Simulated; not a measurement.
## Nudged elastic band of Be (part 3 of 3)

Continued. System: Be (defect cell, 23 atoms in the cell). Method: DFT PBEsol, scalar-relativistic, plane waves, PAW, no spin polarisation; cutoff 420 eV, 6×6×4 k-mesh, Gaussian smearing of 0.1 eV. The structure derives from a Materials Project entry. It belongs to a series of runs on one base structure; here: band between the two ends.

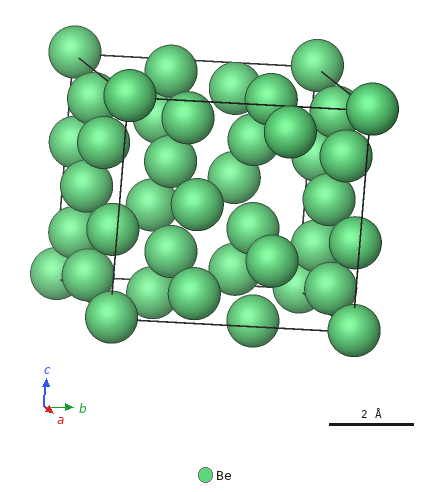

Fig. 1: The starting structure (spheres-only view of the cell of the calculation, seen slightly off an axis).

**Output, continued**
```
--- NEB band (5 images, 4 band iterations, 65 SCF iterations) ---
  forward barrier  = 0.427657 eV
  backward barrier = 0.427657 eV
  lagrangian_above_aufbau_ev (what the smearing adds, to first order; not taken off the barriers): saddle image -0.004345 eV, end points -0.006745 and -0.006745 eV
  climbing image's point = of an order that was not read
  energies are F+E_penalty+E_count in eV, relative to image 0
  image     s (Å)  Δ vs image 0  max|band force component| (eV/Å)
      0    0.0000      0.000000                                 —
      1    0.4718      0.219210                          2.953e-2
  *   2    0.9476      0.427657                          1.528e-2
      3    1.4235      0.219210                          2.953e-2
      4    1.8953      0.000000                                 —
  climbing-image geometry (image 2):
  cell:  # Å, volume = 185.8905 Å³
    - [-4.9856521339, 2.492826067, -2.492826067]
    - [-2.492826067, -2.492826067, -4.9856521339]
    - [-4.9856521339, -2.492826067, 2.492826067]
  atoms:
    - { symbol: Be, position: [0.8541666902369182, 0.666666666630276, 0.43749997501394705] }
    - { symbol: Be, position: [0.4390325874432896, 0.6666666653252877, 0.739994540402777] }
    - { symbol: Be, position: [0.5446193095103288, 0.6666666659478974, 0.3587399876956548] }
    - { symbol: Be, position: [0.6648358869537206, 0.6666666635498822, -0.028107338362075296] }
    - { symbol: Be, position: [0.043497418330911634, 0.6666666685355487, 0.9031073607790919] }
    - { symbol: Be, position: [0.16371405260270475, 0.6666666670722282, 0.5162599846035962] }
    - { symbol: Be, position: [0.26930073794391646, 0.6666666677096631, 0.13500545701944655] }
    - { symbol: Be, position: [0.7102315262427934, 0.3188717760752555, 0.868176153437844] }
    - { symbol: Be, position: [0.8312012634100903, 0.3338111706273653, 0.5006874855762855] }
    - { symbol: Be, position: [0.952210622145441, 0.3677108886088769, 0.13043097666042408] }
    - { symbol: Be, position: [0.46122463179079387, 0.32438799267584173, 0.6320766126141487] }
    - { symbol: Be, position: [0.5893873638598186, 0.32438801672973866, 0.24292340839350815] }
    - { symbol: Be, position: [0.05507848622018197, 0.36771086973188694, 0.7445690447319063] }
    - { symbol: Be, position: [0.20998758862358055, 0.3338111559473098, 0.37431252567183937] }
    - { symbol: Be, position: [0.3458966825555538, 0.3188717935111221, 0.0068238044272499465] }
    - { symbol: Be, position: [0.7561226896246362, -0.03437753947338058, 0.744569045260246] }
    - { symbol: Be, position: [0.8771320757215288, -0.0004778224954694321, 0.3743125283574667] }
    - { symbol: Be, position: [0.3624366368214636, 0.014461555606959359, 0.86817615641667] }
    - { symbol: Be, position: [0.498345764910172, -0.00047783614502795995, 0.5006874862916617] }
    - { symbol: Be, position: [0.6532548401387653, -0.034377552593222976, 0.13043097509810767] }
    - { symbol: Be, position: [0.11894595668000801, 0.008945340489332126, 0.632076614078879] }
    - { symbol: Be, position: [0.24710871444198654, 0.008945315956847753, 0.2429234099870165] }
    - { symbol: Be, position: [-0.001898193008602469, 0.014461543475781397, 0.006823805844308533] }
```

**The last band as extended XYZ (Å, eV, eV/Å)**
```
23
Lattice="-4.9857 2.4928 -2.4928 -2.4928 -2.4928 -4.9857 -4.9857 -2.4928 2.4928" Properties=species:S:1:pos:R:3:forces:R:3 image=0 energy=-2076.54817
Be   -7.6321   -0.0944   -4.8913    0.0046   0.0003  -0.0003
Be   -7.5117   -2.4209   -2.5648    0.0096   0.0080  -0.0080
Be   -6.1435   -1.2038   -3.7819    0.0032   0.0096  -0.0096
Be   -4.8320    0.0944   -5.0800   -0.0046  -0.0003   0.0003
Be   -6.3206   -3.7819   -1.2038   -0.0032  -0.0096   0.0096
Be   -4.9524   -2.5648   -2.4209   -0.0096  -0.0080   0.0080
Be   -3.7392   -1.2464   -3.7392    0.0000   0.0000   0.0000
Be   -8.6657   -1.2087   -1.2019   -0.0016   0.0055  -0.0037
Be   -7.5542   -0.0829   -2.6098   -0.0042  -0.0010   0.0018
Be   -6.2321    1.1863   -3.7994    0.0000  -0.0072  -0.0072
Be   -6.2321   -1.2133   -1.2133    0.0000   0.0010   0.0010
Be   -4.9549    0.0469   -2.4872    0.0015   0.0014  -0.0037
Be   -4.9100   -2.6098   -0.0829    0.0042   0.0018  -0.0010
Be   -3.7985   -1.2019   -1.2087    0.0016  -0.0037   0.0055
Be   -2.5236    0.0056   -2.4459   -0.0015  -0.0037   0.0014
Be   -7.4028    0.0829    0.1170    0.0042   0.0010  -0.0018
Be   -6.2913    1.2087   -1.2909    0.0016  -0.0055   0.0037
Be   -6.1729   -1.2909    1.2087   -0.0016   0.0037  -0.0055
Be   -5.0613    0.1170    0.0829   -0.0042  -0.0018   0.0010
Be   -3.7392    1.3065   -1.1863    0.0000   0.0072   0.0072
Be   -3.7392   -1.2795    1.2133    0.0000  -0.0010  -0.0010
Be   -2.4621   -0.0056   -0.0469    0.0015   0.0037  -0.0014
Be   -0.0308   -0.0469   -0.0056   -0.0015  -0.0014   0.0037
23
Lattice="-4.9857 2.4928 -2.4928 -2.4928 -2.4928 -4.9857 -4.9857 -2.4928 2.4928" Properties=species:S:1:pos:R:3:forces:R:3 image=1 energy=-2076.32896
Be   -7.8515   -0.3479   -4.6378    0.3574   0.3982  -0.3982
Be   -7.5268   -2.4239   -2.5617   -0.0032  -0.0204   0.0204
Be   -6.1498   -1.2099   -3.7758    0.0044  -0.0183   0.0183
Be   -4.8261    0.0747   -5.0603   -0.0148  -0.0191   0.0191
Be   -6.3668   -3.8136   -1.1720    0.0115  -0.0228   0.0228
Be   -5.0134   -2.5537   -2.4319    0.0440  -0.0628   0.0628
Be   -3.6974   -1.3018   -3.6839   -0.0515   0.0013  -0.0013
Be   -8.6644   -1.1927   -1.2035    0.0025  -0.0080   0.0142
Be   -7.5045   -0.0377   -2.5371   -0.0932  -0.0899  -0.0697
Be   -6.2825    1.1528   -3.8524    0.0097   0.0090   0.0503
Be   -6.2454   -1.2178   -1.2049   -0.0214  -0.0098   0.0271
Be   -4.9547    0.0555   -2.4880    0.0031   0.0044  -0.0081
Be   -4.9091   -2.6272   -0.1052   -0.0020  -0.0378   0.0206
Be   -3.7741   -1.2184   -1.2284   -0.0517   0.0040   0.0372
Be   -2.5419    0.0436   -2.4407   -0.0208  -0.0311   0.0253
Be   -7.4019    0.1052    0.1344   -0.0020  -0.0206   0.0378
Be   -6.2669    1.2284   -1.2744   -0.0517  -0.0372  -0.0040
Be   -6.1716   -1.2894    1.1927    0.0025  -0.0142   0.0080
Be   -5.0116    0.0443    0.0377   -0.0932   0.0697   0.0899
Be   -3.7897    1.3596   -1.1528    0.0097  -0.0503  -0.0090
Be   -3.7525   -1.2879    1.2178   -0.0214  -0.0271   0.0098
Be   -2.4618   -0.0048   -0.0555    0.0031   0.0081  -0.0044
Be   -0.0491   -0.0522   -0.0436   -0.0208  -0.0253   0.0311
23
Lattice="-4.9857 2.4928 -2.4928 -2.4928 -2.4928 -4.9857 -4.9857 -2.4928 2.4928" Properties=species:S:1:pos:R:3:forces:R:3 image=3 energy=-2076.32896
Be   -8.3519   -0.8986   -4.0871   -0.3574  -0.3982   0.3982
Be   -7.5203   -2.4375   -2.5482    0.0515  -0.0013   0.0013
Be   -6.2043   -1.1855   -3.8001   -0.0440   0.0628  -0.0628
Be   -4.8510    0.0744   -5.0601   -0.0115   0.0228  -0.0228
Be   -6.3916   -3.8139   -1.1717    0.0148   0.0191  -0.0191
Be   -5.0679   -2.5294   -2.4563   -0.0044   0.0183  -0.0183
Be   -3.6909   -1.3153   -3.6703    0.0032   0.0204  -0.0204
Be   -8.6758   -1.1942   -1.2029    0.0208   0.0253  -0.0311
Be   -7.4436    0.0180   -2.4649    0.0517   0.0372   0.0040
Be   -6.3086    1.1412   -3.8736    0.0020   0.0206  -0.0378
Be   -6.2630   -1.2416   -1.1909   -0.0031  -0.0081   0.0044
Be   -4.9723    0.0415   -2.4642    0.0214   0.0271  -0.0098
Be   -4.9352   -2.6060   -0.0936   -0.0097   0.0503   0.0090
Be   -3.7132   -1.2907   -1.2841    0.0932  -0.0697  -0.0899
Be   -2.5533    0.0430   -2.4392   -0.0025   0.0142  -0.0080
Be   -7.4280    0.0936    0.1132   -0.0097  -0.0090  -0.0503
Be   -6.2061    1.2841   -1.2021    0.0932   0.0899   0.0697
Be   -6.1830   -1.2900    1.1942    0.0208   0.0311  -0.0253
Be   -4.9508   -0.0280   -0.0180    0.0517  -0.0040  -0.0372
Be   -3.8158    1.3808   -1.1412    0.0020   0.0378  -0.0206
Be   -3.7702   -1.3019    1.2416   -0.0031  -0.0044   0.0081
Be   -2.4795   -0.0286   -0.0415    0.0214   0.0098  -0.0271
Be   -0.0605   -0.0537   -0.0430   -0.0025   0.0080  -0.0142
23
Lattice="-4.9857 2.4928 -2.4928 -2.4928 -2.4928 -4.9857 -4.9857 -2.4928 2.4928" Properties=species:S:1:pos:R:3:forces:R:3 image=4 energy=-2076.54817
Be   -8.5713   -1.1521   -3.8336   -0.0046  -0.0003   0.0003
Be   -7.4785   -2.4928   -2.4928    0.0000   0.0000   0.0000
Be   -6.2653   -1.1744   -3.8112    0.0096   0.0080  -0.0080
Be   -4.8971    0.0427   -5.0283    0.0032   0.0096  -0.0096
Be   -6.3857   -3.8336   -1.1521    0.0046   0.0003  -0.0003
Be   -5.0742   -2.5355   -2.4502   -0.0032  -0.0096   0.0096
Be   -3.7060   -1.3184   -3.6673   -0.0096  -0.0080   0.0080
Be   -8.6941   -1.1995   -1.2408    0.0015   0.0014  -0.0037
Be   -7.4193    0.0377   -2.4483   -0.0016   0.0055  -0.0037
Be   -6.3078    1.1636   -3.8562   -0.0042  -0.0010   0.0018
Be   -6.2628   -1.2408   -1.1995   -0.0015  -0.0037   0.0014
Be   -4.9857    0.0331   -2.4597    0.0000   0.0010   0.0010
Be   -4.9857   -2.5530   -0.0601    0.0000  -0.0072  -0.0072
Be   -3.6635   -1.3634   -1.3293    0.0042   0.0018  -0.0010
Be   -2.5520    0.0445   -2.4551    0.0016  -0.0037   0.0055
Be   -7.4785    0.0601    0.0601    0.0000   0.0072   0.0072
Be   -6.1564    1.3293   -1.1294    0.0042   0.0010  -0.0018
Be   -6.2013   -1.2521    1.1995    0.0015   0.0037  -0.0014
Be   -4.9264   -0.0445   -0.0377   -0.0016   0.0037  -0.0055
Be   -3.8149    1.3634   -1.1636   -0.0042  -0.0018   0.0010
Be   -3.7700   -1.2933    1.2408   -0.0015  -0.0014   0.0037
Be   -2.4928   -0.0331   -0.0331    0.0000  -0.0010  -0.0010
Be   -0.0592   -0.0377   -0.0445    0.0016  -0.0055   0.0037
```

This output came from the following input.

**Input**
```yaml
crystal:
  lattice:
    - [-4.9856521339, 2.492826067, -2.492826067]
    - [-2.492826067, -2.492826067, -4.9856521339]
    - [-4.9856521339, -2.492826067, 2.492826067]
  atoms:
    - { symbol: Be, position: [0.9131460979, 0.6666666667, 0.2843323374] }
    - { symbol: Be, position: [0.4344338105, 0.6666666667, 0.7388944642] }
    - { symbol: Be, position: [0.54134453, 0.6666666667, 0.3575678547] }
    - { symbol: Be, position: [0.6701872354, 0.6666666667, -0.0343323374] }
    - { symbol: Be, position: [0.0419888033, 0.6666666667, 0.8924321453] }
    - { symbol: Be, position: [0.1488995228, 0.6666666667, 0.5111055358] }
    - { symbol: Be, position: [0.2916666667, 0.6666666667, 0.125] }
    - { symbol: Be, position: [0.7072041121, 0.3223410455, 0.8697488119] }
    - { symbol: Be, position: [0.8309866247, 0.3600592744, 0.5041664139] }
    - { symbol: Be, position: [0.950293542, 0.349412916, 0.125] }
    - { symbol: Be, position: [0.4627595479, 0.3244809041, 0.625] }
    - { symbol: Be, position: [0.5878973445, 0.3263084938, 0.2427800689] }
    - { symbol: Be, position: [0.0589541008, 0.3600592744, 0.7458335861] }
    - { symbol: Be, position: [0.2204548424, 0.3223410455, 0.3802511881] }
    - { symbol: Be, position: [0.3357941617, 0.3263084938, 0.0072199311] }
    - { symbol: Be, position: [0.7523467086, -0.0267259411, 0.7458335861] }
    - { symbol: Be, position: [0.8761292212, 0.0109922879, 0.3802511881] }
    - { symbol: Be, position: [0.362878491, 0.0109922879, 0.8697488119] }
    - { symbol: Be, position: [0.5243792325, -0.0267259411, 0.5041664139] }
    - { symbol: Be, position: [0.6330397913, -0.0160795827, 0.125] }
    - { symbol: Be, position: [0.1205737854, 0.0088524292, 0.625] }
    - { symbol: Be, position: [0.2475391716, 0.0070248395, 0.2427800689] }
    - { symbol: Be, position: [-0.0045640112, 0.0070248395, 0.0072199311] }
basis:
  ecutwfc: 420
kpoints:
  mp_grid: { grid: [6, 6, 4] }
hamiltonian:
  xc: pbesol
scf:
  occupations: { method: gaussian, width: 0.1 }
output:
  forces: true
neb:
  images: 3
  f_tol: 0.05
  max_iterations: 60
  order_check: false
  final_atoms:
    - { symbol: Be, position: [0.7951872077, 0.6666666667, 0.5906677123] }
    - { symbol: Be, position: [0.4166666667, 0.6666666667, 0.75] }
    - { symbol: Be, position: [0.5594337437, 0.6666666667, 0.3638945019] }
    - { symbol: Be, position: [0.6663445765, 0.6666666667, -0.0174321641] }
    - { symbol: Be, position: [0.0381461257, 0.6666666667, 0.9093322877] }
    - { symbol: Be, position: [0.1669887568, 0.6666666667, 0.5174321641] }
    - { symbol: Be, position: [0.2738995896, 0.6666666667, 0.1361054981] }
    - { symbol: Be, position: [0.7128973107, 0.3263085569, 0.8677801413] }
    - { symbol: Be, position: [0.8322040832, 0.3223411275, 0.4947488702] }
    - { symbol: Be, position: [0.9559866069, 0.3600592065, 0.1291664174] }
    - { symbol: Be, position: [0.4607941324, 0.3263085569, 0.6322198587] }
    - { symbol: Be, position: [0.5877595317, 0.3244809365, 0.25] }
    - { symbol: Be, position: [0.0752935385, 0.3494129229, 0.75] }
    - { symbol: Be, position: [0.1839541866, 0.3600592065, 0.3708335826] }
    - { symbol: Be, position: [0.3454547893, 0.3223411275, 0.0052511298] }
    - { symbol: Be, position: [0.7580397948, -0.0160795896, 0.75] }
    - { symbol: Be, position: [0.8773467264, -0.0267258731, 0.3708335826] }
    - { symbol: Be, position: [0.3725392009, 0.0070247764, 0.8677801413] }
    - { symbol: Be, position: [0.4878785441, 0.0109922058, 0.4947488702] }
    - { symbol: Be, position: [0.6493791467, -0.0267258731, 0.1291664174] }
    - { symbol: Be, position: [0.1204360227, 0.0070247764, 0.6322198587] }
    - { symbol: Be, position: [0.2455738016, 0.0088523968, 0.25] }
    - { symbol: Be, position: [0.0011292501, 0.0109922058, 0.0052511298] }
  climbing: immediate
```

Launch command:
```bash
dft run input.yaml --threads 4 --pin off --max-ram 9216MiB --backend cpu --events-out ev --progress --plain --runs-dir out
```

**Key numbers**

```tsv
quantity	value
outcome	converged
barrier, forward	0.428 eV
barrier, backward	0.428 eV
electrons treated	46
hardware	4 threads of Intel Xeon @ 2.50GHz (Skylake/Cascade Lake), 64 GiB of memory available, shared host
wall time	2.7 min (CPU time 8.7 min)
peak memory	2.1 GiB
```

**Remarks**

The order of the saddle point was not checked.
